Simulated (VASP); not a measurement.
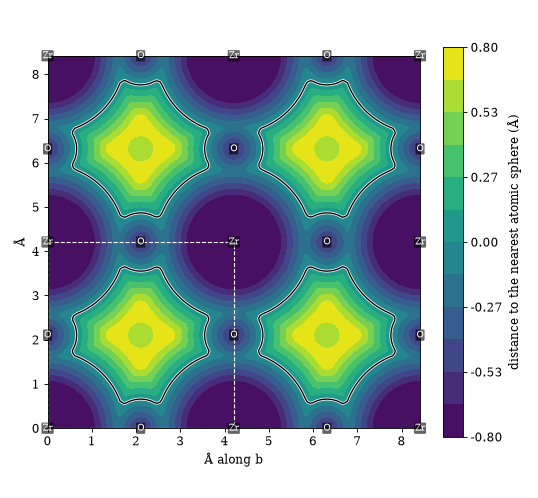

Map of the distance to the nearest atomic sphere in ZrPbO3 (Pm-3m), computed on the section x = 0.000 (parallel to b and c; the dashed line is one cell). The black line marks the spheres' surfaces; positive values are empty space; unlabelled circles belong to atoms above or below the section.

Atoms are hard spheres with covalent radii (Cordero): Pb 1.46 Å, Zr 1.75 Å, O 0.66 Å.

The cell is taken from a cell listed in the Materials Project, as set up for an electronic-structure calculation.

```cif
data_structure
_symmetry_space_group_name_H-M 'Pm-3m'
_symmetry_Int_Tables_number 221
_cell_length_a 4.2089
_cell_length_b 4.2089
_cell_length_c 4.2089
_cell_angle_alpha 90.000
_cell_angle_beta 90.000
_cell_angle_gamma 90.000
_cell_volume 74.56
loop_
_atom_site_label
_atom_site_type_symbol
_atom_site_symmetry_multiplicity
_atom_site_Wyckoff_symbol
_atom_site_fract_x
_atom_site_fract_y
_atom_site_fract_z
_atom_site_occupancy
Pb1 Pb 1 b 0.50000 0.50000 0.50000 1
Zr1 Zr 1 a 0.00000 0.00000 0.00000 1
O1 O 3 d 0.00000 0.50000 0.00000 1
```

**Where is the largest hole in this section, and how large is it?**

At 0.000, 0.336, 0.500 (fractional), where the distance reaches 0.75 Å; it is enclosed by 2 Pb + 2 Zr + 1 O. It is the largest hole of the crystal.

**How much of the crystal lies outside the spheres?**

About 49 % of the cell's volume, and 34 % of this section's area.

**What can pass through?**

The largest sphere that fits anywhere has a diameter of 1.51 Å; the largest that can travel through the crystal, about 0.9 Å.

The PBE single point behind this (5 atoms in its input) took 37 s of wall time on one MPI rank of Intel Xeon Platinum 8488C (Sapphire Rapids). The command was `mpirun -np 1 vasp_std > vasp.out`. The host was shared with other jobs, which can slow a run.
